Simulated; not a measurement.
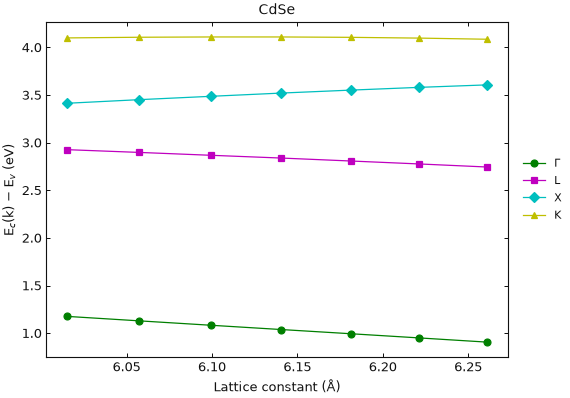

Lowest conduction level at each named k point, counted from the valence-band top at Γ.

System: zincblende CdSe, space group F-43m (No. 216), 2 atoms in the primitive cell. The cell is scaled uniformly. Computed with an electronic-structure code: r2SCAN, all-electron LAPW, no spin polarisation, no spin-orbit coupling, 8×8×8 k mesh, Fermi-Dirac smearing of 0.05 eV.

> How does each level move from a = 6.015 Å to a = 6.261 Å?

Γ falls by 0.27 eV, L falls by 0.19 eV, X rises by 0.20 eV and K stays within 0.02 eV.

> What are the deformation potentials dE/d ln V?

Straight lines against ln V have slopes of −2.2 eV at Γ, −1.5 eV at L, +1.6 eV at X and −0.1 eV at K.

> Which of these conduction levels is lowest, and does that change?

The lowest is the one at Γ, over the whole range, so among these points the gap stays direct.

The values:
```
       cell  Γ (eV)  L (eV)  X (eV)  K (eV)  pressure (GPa)
a = 6.015 Å    1.18    2.93    3.41    4.10             3.4
a = 6.058 Å    1.13    2.90    3.45    4.11             2.1
a = 6.099 Å    1.08    2.87    3.49    4.11             0.9
a = 6.141 Å    1.04    2.84    3.52    4.11            −0.2
a = 6.181 Å    0.99    2.81    3.55    4.10            −1.1
a = 6.221 Å    0.95    2.78    3.58    4.10            −2.0
a = 6.261 Å    0.91    2.74    3.61    4.08            −2.8
```

Spin-orbit coupling is left out, which matters for Se. LDA, GGA and most meta-GGA functionals understate gaps. The usual form of CdSe is wurtzite, though both occur.

Wall time of the runs with 2 atoms in the input: r2SCAN single point (6 runs), 9.8 to 12 s each on one thread of Intel Xeon 6975P-C (Granite Rapids); r2SCAN band structure, 23 s on one thread of Arm Neoverse V2. Launch command: `dft run input.yaml --threads 1 --pin off --max-ram 3072MiB --backend cpu --events-out ev --progress --plain --runs-dir out`. This isn't a like-for-like benchmark. The hosts were shared, and the program was a development build.
